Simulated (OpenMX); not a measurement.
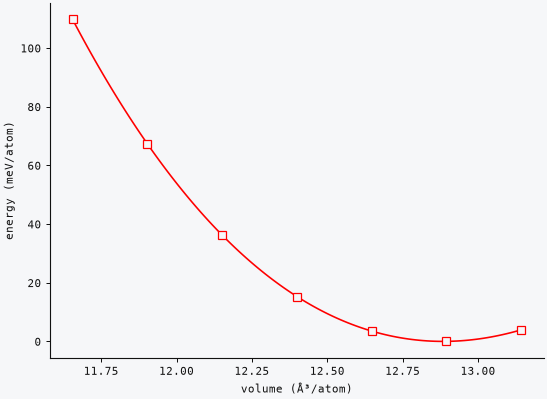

Plotted: energy against volume.

Method: DFT in numerical atomic orbitals with pseudopotentials, no spin polarisation; energies at scaled volumes of the given cell, shape and fractions fixed, counted from the fit's minimum, third-order Birch-Murnaghan fit (OpenMX 3.8.5). Level: PBE.

> For which of these solids was it computed?
A. TiAl, Pm-3m (No. 221)
B. ScAs, Fm-3m (No. 225)
C. SiRu, Pm-3m (No. 221)
D. Ti, P6_3/mmc (No. 194)

C, SiRu: energy from 0 meV/atom to 110 meV/atom, V0 12.88 Å³/atom, B0 251 GPa. The others give: ScAs, energy from 0.34 meV/atom to 46.74 meV/atom, V0 20.93 Å³/atom, B0 86.8 GPa; Ti, energy from 0.12 meV/atom to 70.91 meV/atom, V0 16.86 Å³/atom, B0 134 GPa; TiAl, energy from −0.09 meV/atom to 23.98 meV/atom, V0 16.09 Å³/atom, B0 117 GPa.

For ScAs, limits of the calculation: few d functions beyond semicore; one d function on a transition metal.

For Ti, limits of the calculation: one d function on a transition metal; the atomic fractions, and in a volume scan the shape, are frozen while scaling, which makes layered, chain and framework solids too stiff.

For TiAl, limits of the calculation: one d function on a transition metal.

Cost: 28 of the runs behind this (PBE single point; inputs of 2 atoms) needed 43 s to 2.5 min of wall time each (median 89 s), on one thread of various Arm Neoverse and Intel Xeon processors. Launch command of the longest: `openmx TiAl.dat -nt 1 > TiAl.std`. The hosts were shared, so the times are rough.
